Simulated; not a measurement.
## ZrFe2: an electron-density study

Space group Fd-3m; the calculation finds a residual pressure of about −4 GPa at this fixed cell; spin-polarised. Net moment 6.2 μB in the 6-atom cell of the calculation; other magnetic orders weren't tried.

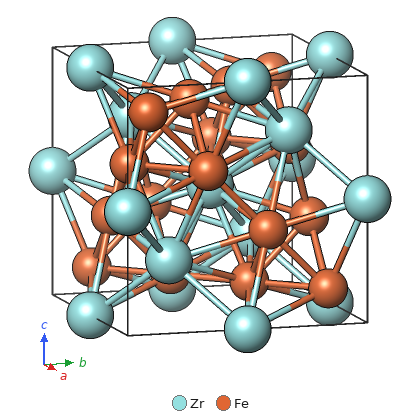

The conventional cell of the magnetic structure.

The calculation's input:

```
crystal:
  lattice:
    - [0.0, 3.5435, 3.5435]
    - [3.5435, 0.0, 3.5435]
    - [3.5435, 3.5435, 0.0]
  atoms:
    - { symbol: Zr, position: [0.0, 0.0, 0.0] }
    - { symbol: Zr, position: [0.25, 0.25, 0.25] }
    - { symbol: Fe, position: [0.625, 0.625, 0.625], spin: 4.0 }
    - { symbol: Fe, position: [0.125, 0.625, 0.625], spin: 4.0 }
    - { symbol: Fe, position: [0.625, 0.625, 0.125], spin: 4.0 }
    - { symbol: Fe, position: [0.625, 0.125, 0.625], spin: 4.0 }
magnetization:
  spin_polarized: true
basis:
  ecutwfc: 500
  fft_grid_basis: typed
kpoints:
  mp_grid: { grid: [8, 8, 8] }
hamiltonian:
  xc: pbe
  pseudopotentials: { kind: paw }
scf:
  occupations: { method: gaussian, width: 0.05 }
output:
  forces: true
  stress: true
  eigenvalues: true
  bader: true
  write_density: true
  volumetric_format: npy
  populations: true
  elf: true
```

Command:

```sh
dft run input.yaml --threads 2 --pin off --max-ram 4096MiB --backend cpu --events-out ev --progress --plain --runs-dir out
```

The picture shows the conventional cell of the magnetic structure (a = 7.09 Å, b = 7.09 Å, c = 7.09 Å, α = 90.00°, β = 90.00°, γ = 90.00°).

The calculation used DFT PBE, scalar-relativistic, plane waves, PAW.

Core electrons are frozen (PAW), so the maps are meaningful between the atoms, not at the nuclei.

### 1. Bonding charge

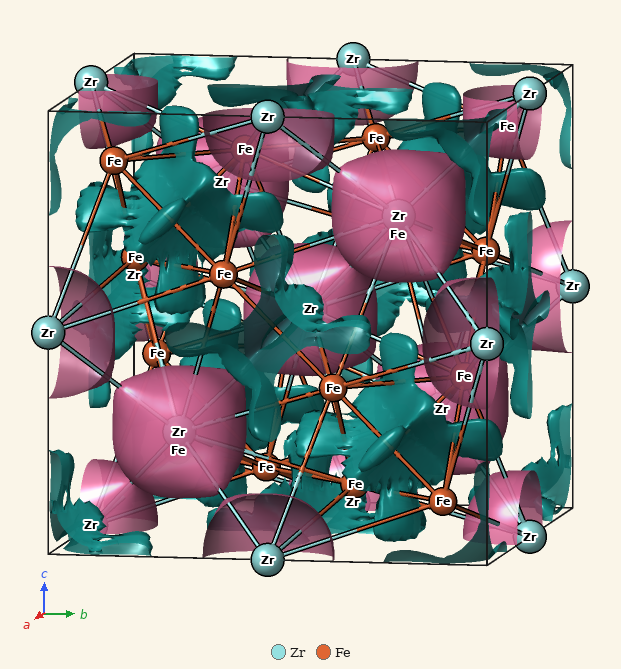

*Bonding charge density, ρ(crystal) − Σ ρ(neutral atoms): teal surfaces at +0.03 and pink ones at −0.03 e/Å³, in the conventional cell of the magnetic structure seen slightly off an axis (the regions close to the nuclei are left out). Cores are masked to 1.0 Å (Zr) and 0.9 Å (Fe).*

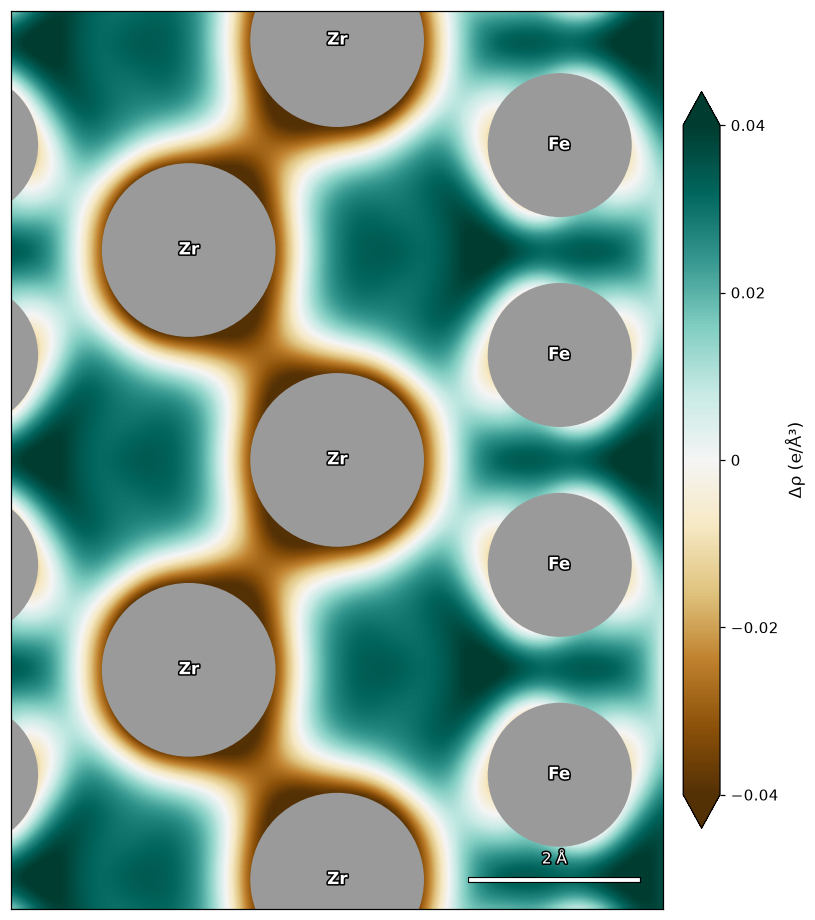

Second picture: a map on the (110) plane of the conventional cell of the magnetic structure, with grey discs over the atomic cores.

Read the map: where is density gained and where lost?

Answer. Fe–Fe (2.51 Å): Δρ is +0.03 e/Å³ at the midpoint.
- Fe–Zr (2.94 Å): Δρ is +0.005 e/Å³ at the midpoint.
- Zr–Zr (3.07 Å): Δρ is −0.03 e/Å³ at the midpoint.
- Over the whole cell, outside the masked cores, the largest gain, 0.04 e/Å³, lies 1.5 Å from an iron nucleus, and the largest loss lies at the edge of the masked core of Zr.
- In all about 0.15 e an atom is rearranged against the free atoms.
- Bader charges: Zr +1.24 and Fe −0.62 e. Among metals such charges hang on how the charge between the atoms is shared out.

### 2. States by energy

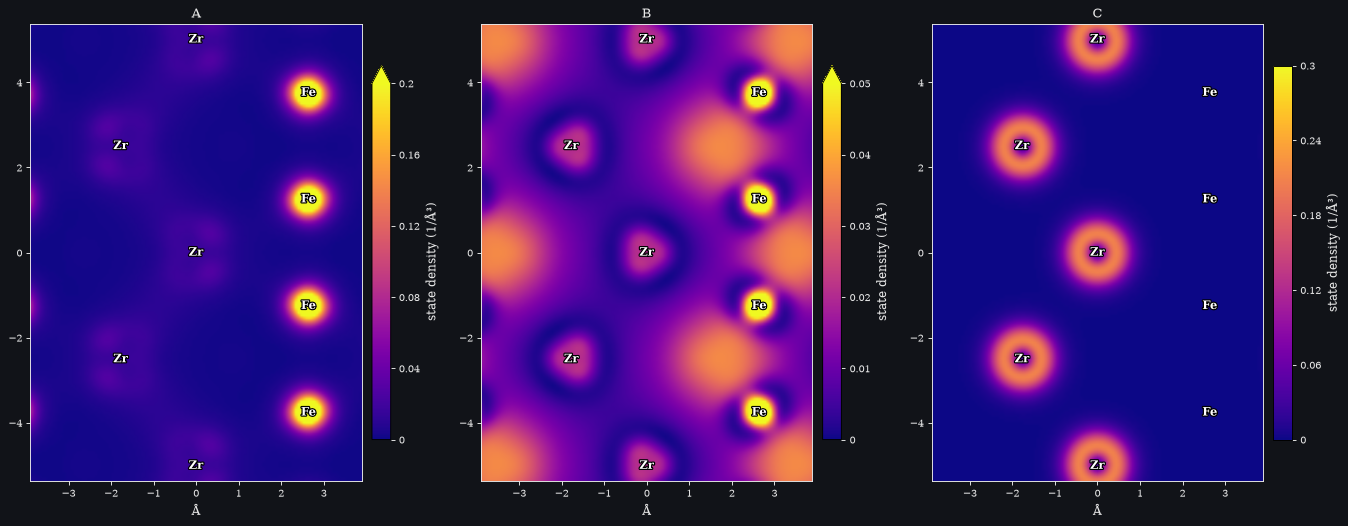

ZrFe2: densities of the states in three energy windows, on the (110) plane of the conventional cell.

Match the panels to the energy ranges (zero at the Fermi level): −27.2 to −26.2 eV, −7.4 to −4.9 eV and 0.0 to +1.2 eV.

Answer. Panel A: 0.0 to +1.2 eV, the empty states just over the Fermi level, mainly Fe 3d (60 %) and Zr 4d (35 %).
Panel B: −7.4 to −4.9 eV, the lower third of the occupied valence band, mainly Fe 4s (60 %) and Zr 5s (20 %).
Panel C: −27.2 to −26.2 eV, a separate group of bands (semicore or deep states), mainly Zr 4p (over 95 %).
The characters are Löwdin shares on a minimal set of atomic orbitals.

### 3. Another level of theory

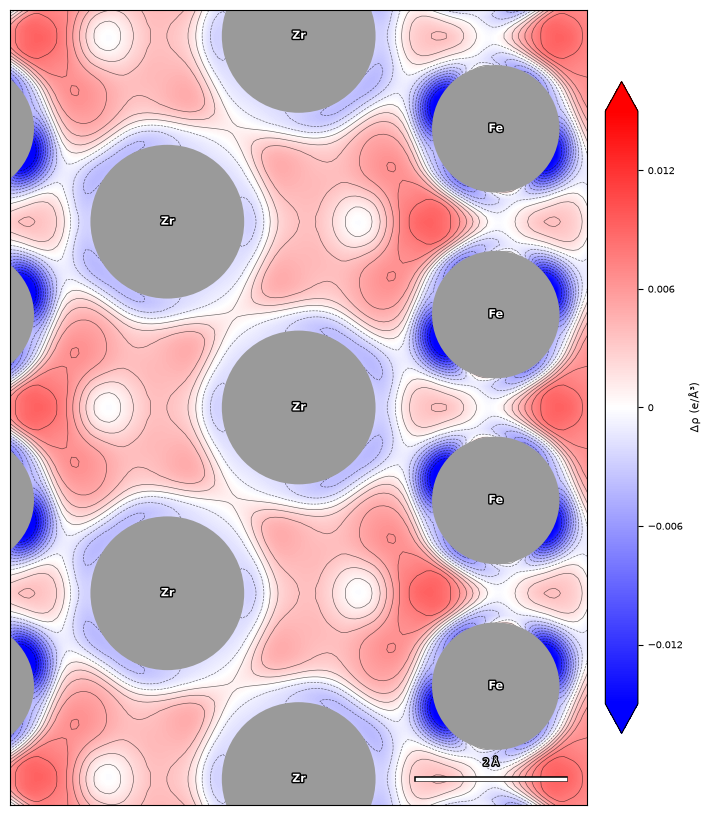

ZrFe2: difference of two self-consistent densities at the same geometry, ρ(r2SCAN) − ρ(PBE), on the (110) plane of the conventional cell of the magnetic structure. Grey discs cover the cores, where the PAW densities can't be compared. Cores are masked to 1.0 Å (Zr) and 0.9 Å (Fe).

Both runs: unnamed code, scalar-relativistic, plane waves and PAW, same cutoff, k-points and PAW files (made with PBE).

How does the change of level move the electrons?

Answer. Against PBE, and outside the masked cores, the largest gain, 0.009 e/Å³, lies 1.5 Å from an iron nucleus, and the largest loss lies at the edge of the masked core of Fe. Bader charges are Zr +1.24 and Fe −0.62 e with PBE and Zr +1.32 and Fe −0.66 e with r2SCAN. Among metals such charges hang on how the charge between the atoms is shared out. At this volume the pressure is −4 GPa with PBE and 1 GPa with r2SCAN. The integrated |spin density| goes from 9.5 to 13.0 μB in the cell of the calculation, and part of the map comes from this change.

### 4. Moving an atom

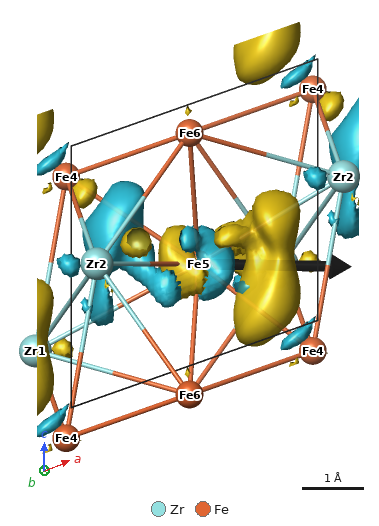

Fe5 was moved by 0.15 Å roughly along [2 0 −1] in the axes of the cell drawn (arrow, not to scale). Change of the density less the rigid motion of the neutral atom's own density: yellow surfaces at +0.008 and cyan ones at −0.008 e/Å³, in the cell of the calculation (origin moved) seen along the b axis.

Describe the electronic response.

Answer. About 0.14 e is rearranged in the cell. Outside the cores the largest gain lies at the edge of the masked core of Fe, and the largest loss, 0.02 e/Å³, lies 1.1 Å from an iron nucleus.

How much does the computed force on the atom change?

Answer. The force on it changes by 1.24 eV/Å along the move, against it: a stiffness of about 8.3 eV/Å² for this sublattice shift.

Run times: 4 timed runs behind this (inputs of 6 atoms) took 33 s to 11 min of wall time each, on 2 threads of Arm Neoverse N1. The hosts were shared, and the program was a development build.
